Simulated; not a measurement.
The structure in question:

```
CELL_PARAMETERS angstrom
2.49412 0.00000 0.00000
-1.24706 2.15997 0.00000
0.00000 0.00000 8.08797
ATOMIC_POSITIONS crystal
Co 0.00000 0.00000 0.00000
Co 0.33333 0.66667 0.25000
Co 0.00000 0.00000 0.50000
Co 0.66667 0.33333 0.75000
```

Before looking at a picture, describe the arrangement of atoms.

The element is cobalt. The lattice is primitive hexagonal and the space group P6_3/mmc (No. 194). It belongs to the family called double hexagonal close-packed (α-La type). The cell holds four atoms. The coordination shell of Co holds twelve Co at 2.48 to 2.49 Å. The bonds build a three-dimensional framework.

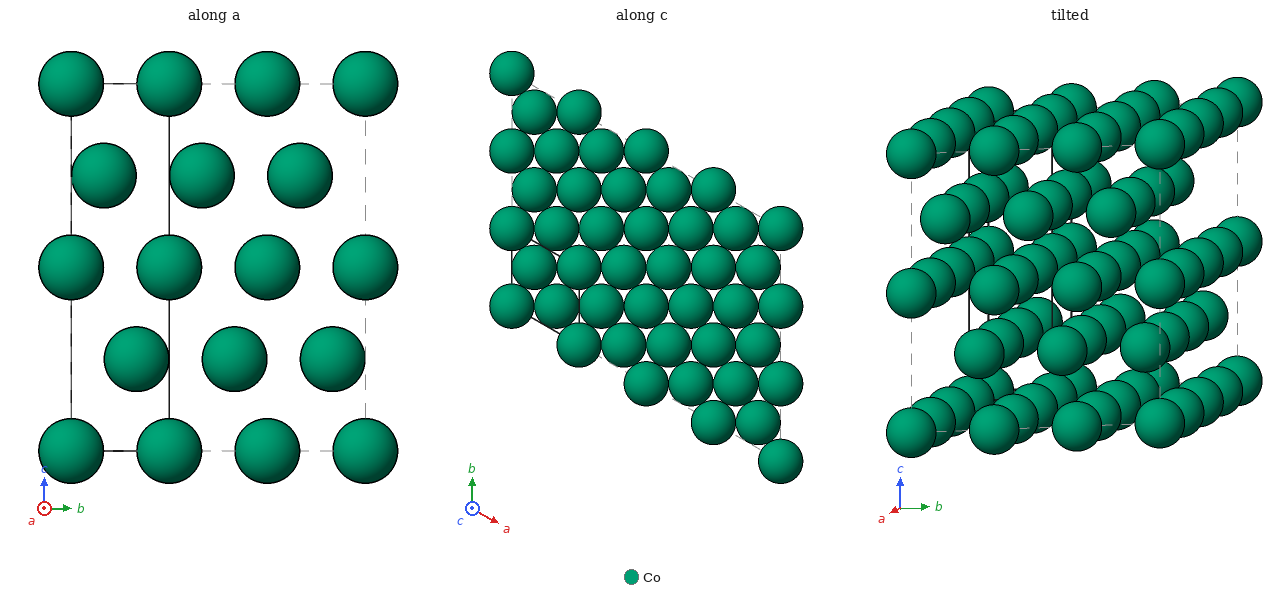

The figure gives a spheres-only picture of the atoms, viewed along the a axis, along the c axis and slightly off an axis. The conventional unit cell (solid box) is repeated to 4×3×1 cells. Colours: cobalt teal.

Its origin is a structure listed in the Materials Project. It is drawn as it came out of a relaxation with the program, DFT PBE, scalar-relativistic, plane waves, PAW.

Timing: a run of the PBE cell relaxation behind this (4 atoms in its input) needed 5.8 min of wall time on one thread of Arm Neoverse V2. The command was `dft run input.yaml --threads 1 --pin off --max-ram 2560MiB --backend cpu --events-out ev --progress --plain --runs-dir out`. The host was shared, and the program was a development build.
